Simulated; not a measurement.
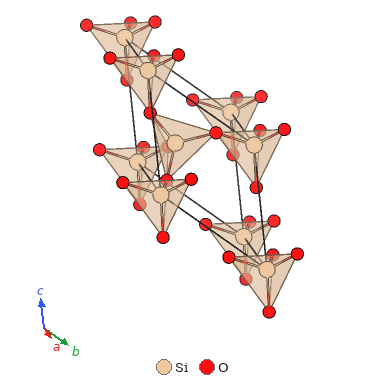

System: SiO₂, space group I-42d (No. 122). The picture shows the cell.

Structure:
```yaml
crystal:
  lattice:
    - [-2.37405, 2.37405, 3.74400]
    - [2.37405, -2.37405, 3.74400]
    - [2.37405, 2.37405, -3.74400]
  atoms:
    - { symbol: Si, position: [0.00000, 0.00000, 0.00000] }
    - { symbol: Si, position: [0.75000, 0.25000, 0.50000] }
    - { symbol: O, position: [0.99838, 0.62500, 0.87338] }
    - { symbol: O, position: [0.37500, 0.24838, 0.37338] }
    - { symbol: O, position: [0.75162, 0.12500, 0.12662] }
    - { symbol: O, position: [0.87500, 0.00162, 0.62662] }
```

Method: one atom of a crystal moved along a line, all else fixed, by plane-wave density functional theory with PAW datasets, free energies less that of the undisturbed cell; scalar-relativistic. Level: LDA, no spin polarisation.

wave cutoff 420 eV; k mesh 8×8×8; occupations Gaussian; smearing width 0.05 eV; k shift (0, 0, 0) (mesh steps); start as given; moved atom 1; direction (0, 1, 0) (Cartesian unit vector).

The points at displacement −0.16, −0.08, 0.04, 0.12 and 0.2 follow from computed ones by symmetry.

Predict the energy change and force along the direction (sum over moved atoms) against displacement. The displacement runs from −0.2 Å to 0.2 Å.

The energy rises on both sides of the starting structure, which is therefore a minimum along this path. The energy change is 0.8588 eV/cell at displacement −0.20 Å and 0.8588 eV/cell at 0.20 Å; the lowest computed point is at displacement 0.00 Å (0.0000 eV/cell), and no other minimum shows. The force along the direction (sum over moved atoms) falls from 8.6 eV/Å at displacement −0.20 Å to −8.6 eV/Å at 0.20 Å, and changes sign near 0.00 Å. The harmonic force constant k (E = k x²/2 near the start) is 42.7 eV/Å².

```csv
displacement (Å),energy change (eV/cell),force along the direction (sum over moved atoms) (eV/Å)
-0.20,0.8588,8.6
-0.16,0.5486,6.9
-0.12,0.3081,5.1
-0.08,0.1368,3.4
-0.04,0.0342,1.7
0.00,0.0000,0.0
0.04,0.0342,-1.7
0.06,0.0769,-2.6
0.08,0.1368,-3.4
0.10,0.2138,-4.3
0.12,0.3081,-5.1
0.14,0.4196,-6.0
0.16,0.5486,-6.9
0.18,0.6950,-7.8
0.20,0.8588,-8.6
```

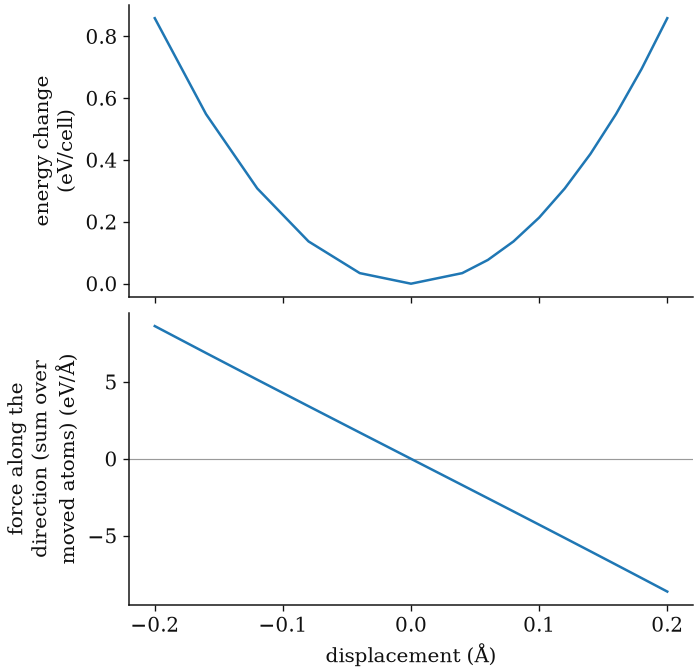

Keep in mind: reference crystal is not relaxed.

Time and hardware: 10 of the runs behind this (LDA single point; inputs of 6 atoms) took 3.3 to 13 s of wall time each (median 12 s), on 2 threads of Intel Xeon 6975P-C (Granite Rapids). Launch command: `dft run input.yaml --threads 2 --pin off --max-ram 5120MiB --backend cpu --events-out ev --progress --plain --runs-dir out`. The hosts were shared, and the program was a development build.
